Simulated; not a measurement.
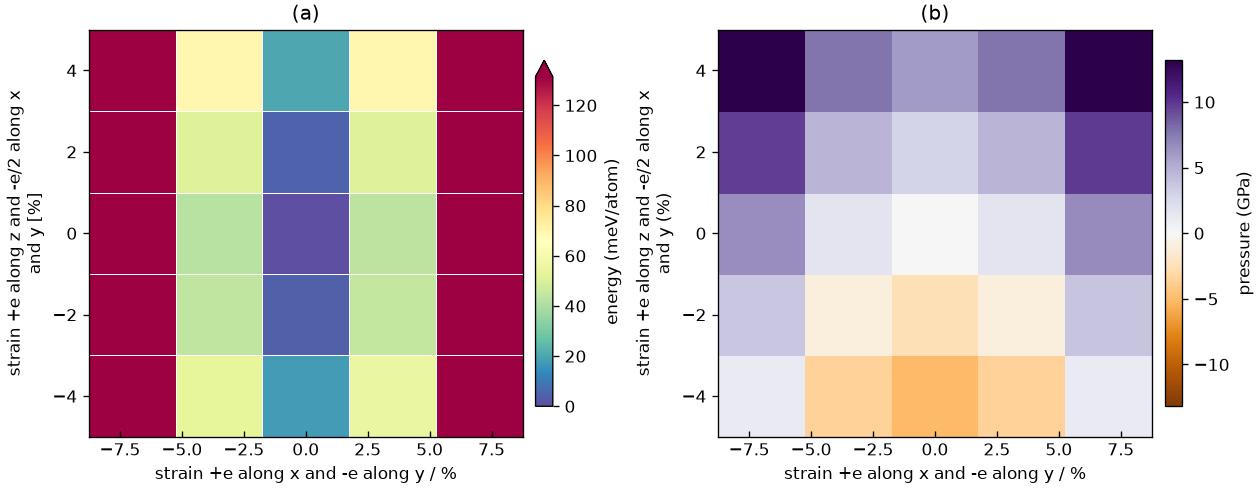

WN₂ (R-3m, No. 166; 3 atoms in the cell). 
- The energy is mapped over two homogeneous strains (x along [1 0 0], y along [1 2 0], z along [0 0 1] of the conventional cell).
- The first coordinate is: strain +e along x and -e along y; the second: strain +e along z and -e/2 along x and y.
- Nothing is relaxed (fractional coordinates fixed).
- Grid: 5 × 5 points.
- Points are written as (first, second).
- Energies: meV/atom, counted from the lowest grid point.
- The lowest point has no gap; 2 points of the grid have one on the k-mesh.
- Level of theory: DFT PBEsol+D3(BJ), scalar-relativistic, plane waves, PAW. Settings: cutoff 520 eV, k-mesh 15×15×15, gaussian smearing 0.15 eV, no spin polarisation.

Panel (a) is the energy and panel (b) the computed pressure on the same grid.

In the figure: one coloured cell a grid point, one colour for all values above the top of the scale.

> How does the pressure vary over the map, and what is it at the lowest grid point?

It runs from −5.1 GPa at (0.0 %, −4 %) to 13.2 GPa at (7.0 %, 4 %). At the lowest grid point, (0.0 %, 0 %), it is 0.0 GPa.

PAW datasets: the set soft_1.

Timing: the run behind this (3 atoms in its input) needed 23 min of wall time on one thread of Arm Neoverse N1. Launch command: `dft run input.yaml --threads 1 --pin off --max-ram 2048MiB --backend cpu --events-out ev --progress --plain --runs-dir out`. The host was shared, so the time is rough. The program was a development build.
